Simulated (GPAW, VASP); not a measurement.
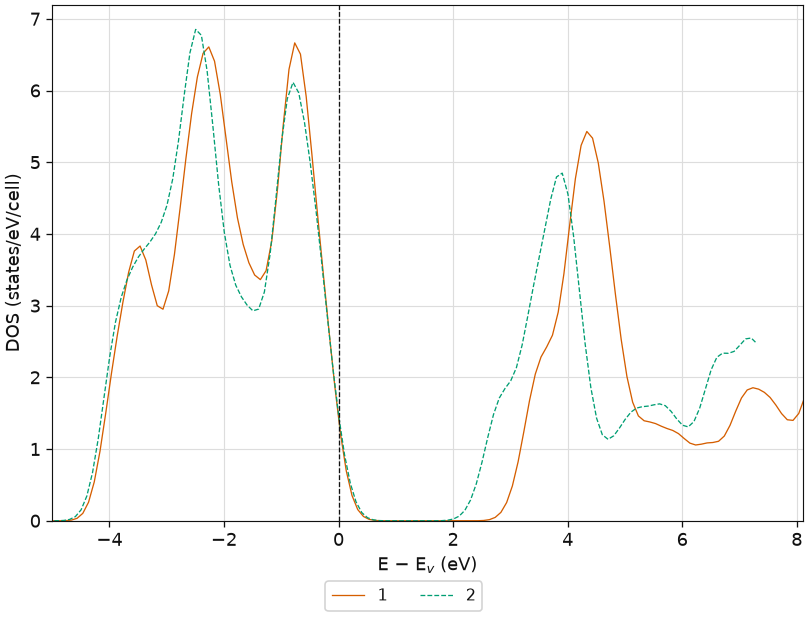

Total densities of states of BaTiO3, space group R3m, 5 atoms in the primitive cell (a = 5.655 Å, c = 6.955 Å (hexagonal axes)), by two methods on the same cell. The DOS curves are built from the levels of the k mesh with Gaussians 0.55 eV wide, which also blur the band edges; ripples of that width can come from the mesh. Each is counted from its own valence-band top.

> Which curve is which? The methods: TB-mBJ (GPAW), PBE (VASP).

1 is TB-mBJ (GPAW); 2 is PBE (VASP). TB-mBJ (GPAW) gives a gap of 3.15 eV and PBE (VASP) gives a gap of 2.44 eV.

Settings. TB-mBJ (GPAW): GPAW PAW data sets for LDA (gpaw-data 1.2.1), no spin polarisation, no spin-orbit coupling, 6×6×6 k mesh, 800 eV cutoff, Fermi-Dirac smearing of 0.05 eV (GPAW 26.7.0). PBE (VASP): VASP PAW PBE potentials, release 64 (Ba_sv, Ti_sv, O), no spin polarisation, no spin-orbit coupling, 7×7×7 k mesh, 520 eV cutoff, Gaussian smearing of 0.02 eV (VASP 6.6.1).

Gaps are the smallest over all k points computed. The two runs differ in program as well. An odd mesh through Γ misses points on the zone boundary, where band edges often lie. LDA, GGA and most meta-GGA functionals understate gaps. TB-mBJ (GPAW): the PAW data sets were made with another functional. TB-mBJ (GPAW): this is a model potential built to give gaps, with no total energy.

Wall times: TB-mBJ single point in GPAW, 4.7 min on one thread of Arm Neoverse V2. The hosts were shared with other jobs, which can slow a run.
